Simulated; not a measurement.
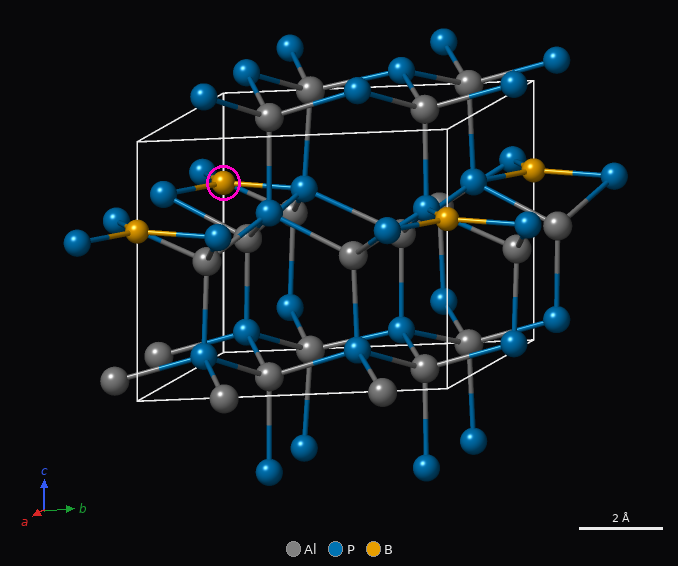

Ball-and-stick drawing of the structure, looking slightly off an axis. Thin lines show the conventional unit cell, with boundary atoms drawn in all their periodic places. Periodic images bonded to atoms of the box are shown as well.

The composition is Al8BP8.

**What is Al bonded to?**

Each Al has four P in a distorted tetrahedral arrangement at about 2.3 to 2.6 Å.

**What sits at the ringed site, and what is around it?**

It is the only boron atom in the cell, bonded to three P in a trigonal planar arrangement at about 2.0 Å.

**How do the bonded atoms link up through the crystal?**

The bonds build a three-dimensional framework.

**Coordination numbers?**

From the bonds in the picture, the coordination numbers come out as P 4 to 5 (mean 4.4).

The structure comes from a structure listed in the Materials Project, repeated into a supercell with a point defect put in. The atoms were relaxed in a fixed cell with DFT PBE, scalar-relativistic, plane waves, PAW.

Cost: the PBE relaxation behind this (17 atoms in its input) took 17 s (wall time) on 4 threads of Intel Xeon at 2.7 GHz, with a peak memory of 0.8 GiB. The host was shared, and the program was a development build.
